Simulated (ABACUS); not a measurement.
**A series of single points on VRu**

System: VRu (Pm-3m, 2 atoms in the cell).
Method: Kohn-Sham DFT of a periodic cell, PBE, PseudoDojo NC SR 0.4.1 PBE standard, spin-polarised (ABACUS 3.10.1).

The 7 runs differ only in the geometry, by an even scaling of the cell at fixed fractional positions. The structure derives from an entry of the Crystallography Open Database.

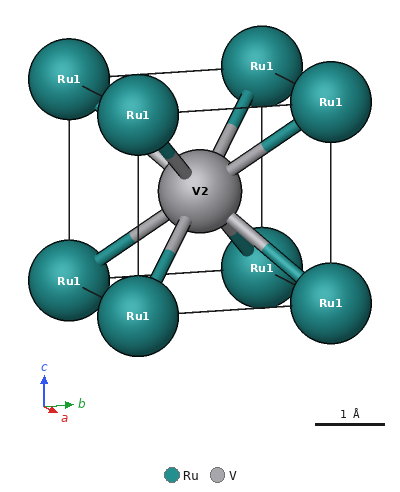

Figure 1. The structure of run 4 (ball-and-stick view of the cell of the calculation, seen slightly off an axis; atoms are numbered from 1 in the order of the input).

**Input file of run 4**
```
INPUT_PARAMETERS
suffix              VRu
calculation         scf
basis_type          pw
pseudo_dir          ./
symmetry            1
dft_functional      pbe
ecutwfc             84
pseudo_rcut         10
nspin               2
nbands              21
ks_solver           dav
smearing_method     fd
smearing_sigma      0.00367493
scf_thr             1e-08
scf_nmax            100
mixing_type         broyden
mixing_beta         0.4
cal_force           1
cal_stress          1
kpar                4
```

**File STRU of run 4**
```
ATOMIC_SPECIES
Ru 101.0700 Ru.upf
V 50.9415 V.upf

LATTICE_CONSTANT
1.8897261246

LATTICE_VECTORS
2.9900000000 0.0000000000 0.0000000000
0.0000000000 2.9900000000 0.0000000000
0.0000000000 0.0000000000 2.9900000000

ATOMIC_POSITIONS
Direct

Ru
0.0
1
0.0000000000 0.0000000000 0.0000000000 1 1 1 mag 1

V
0.0
1
0.5000000000 0.5000000000 0.5000000000 1 1 1 mag 2
```

**File KPT of run 4**
```
K_POINTS
0
Gamma
9 9 9 0 0 0
```

Command:
```bash
OMP_NUM_THREADS=1 mpirun -np 4 abacus > log
```

Run 6 differs from it as follows:
```diff
-2.9900000000 0.0000000000 0.0000000000
-0.0000000000 2.9900000000 0.0000000000
-0.0000000000 0.0000000000 2.9900000000
+3.0293466174 0.0000000000 0.0000000000
+0.0000000000 3.0293466174 0.0000000000
+0.0000000000 0.0000000000 3.0293466174
```

**Results, with one run withheld**

| run | volume per atom (Å³) | free energy per atom, from the lowest run given (meV) | pressure (GPa) |
| --- | --- | --- | --- |
| 1 | 12.564 | 75.13 | 23.68 |
| 2 | 12.831 | 41.26 | 16.94 |
| 3 | 13.098 | 18.10 | 10.82 |
| 4 | 13.365 | 4.65 | 5.29 |
| 5 | 13.633 | 0.00 | 0.28 |
| 6 | 13.900 | ? | ? |
| 7 | 14.167 | 13.66 | −8.25 |

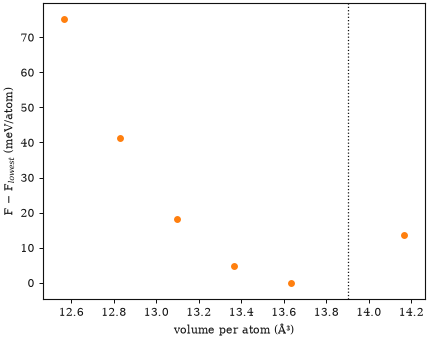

Figure 2. Free energy per atom of the runs given; the dotted line marks run 6.

Fit the runs given and predict run 6.

A cubic polynomial in V^(−2/3) (the Birch–Murnaghan form), fitted to the 6 runs given, misses them by at most 0.02 meV per atom. With x = V^(−2/3) − 0.17851 Å⁻², it reads F = 8.9097 + 5199.8 x + 7.57e+05 x² + 3.7723e+05 x³ (meV per atom). At run 6 it gives 3.25 meV per atom, and the run itself gives 3.27. The slope of the fit gives a pressure −dF/dV of −4.18 GPa there, and the run prints −4.22 GPa. The fit has its minimum at 13.652 Å³ per atom, where V d²F/dV² gives 241 GPa: the bulk modulus at this level, since symmetry fixes the shape and the positions.

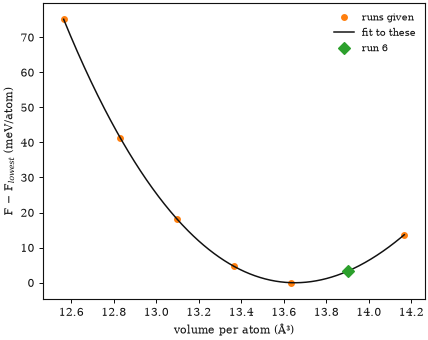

Figure 3. The fit and the withheld run.

**Some lines of the output (run 6)**
```
[...]
 E_Fermi        1.4847503739         20.2010651922
 E_Fermi        1.4837882937         20.1879754200
 E_Fermi        1.4831687434         20.1795460059
 E_Fermi        1.4811442228         20.1520009896
 E_Fermi        1.4808905332         20.1485493661
 E_Fermi        1.4809259203         20.1490308326
 E_Fermi        1.4807916587         20.1472041091
 E_Fermi        1.4808785551         20.1483863955
 E_KS(sigma->0) -349.8132202631      -4759.4530313069
 E_Fermi        1.4808895195         20.1485355733
 final etot is -4759.464106 eV
 EFERMI = 20.148535573 eV
 TOTAL-PRESSURE: -42.183888 KBAR
 !FINAL_ETOT_IS -4759.4641059527566540 eV
```

Time and hardware: 7 timed runs behind this (PBE equation of state; inputs of 2 atoms) needed 16 to 23 s of wall time each (median 18 s), on 4 MPI ranks of Intel Xeon Platinum 8488C (Sapphire Rapids). The hosts were shared with other jobs, which can slow a run.
